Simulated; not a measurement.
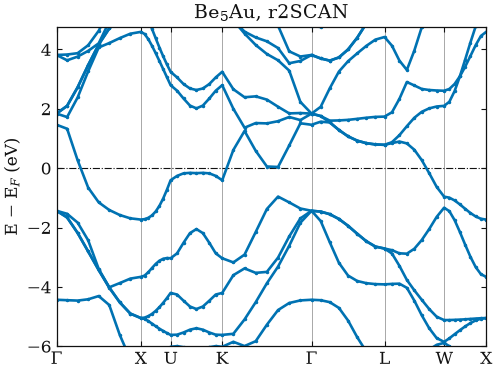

Band structure of Be$_{5}$Au, space group F-43m (No. 216), 6 atoms in the cell. Level of theory: DFT with r2SCAN, PAW plane waves, no spin polarisation, 9×9×9 k mesh, 500 eV cutoff, Fermi-Dirac smearing of 0.1 eV. Energies are counted from the Fermi level. The path runs straight from each named point to the next.

A metal: 1 band crosses the Fermi level along this path. Bands cross the Fermi level on Γ–X, K–Γ and L–W, and not on X–U, U–K, Γ–L and W–X. At L the nearest levels lie 2.71 eV below and 0.79 eV above the Fermi level.

Spin-orbit coupling is left out, which matters for Au.

Cost: the run behind this (6 atoms in its input) took 74 s of wall time on one thread (processor not recorded). The program was a development build.
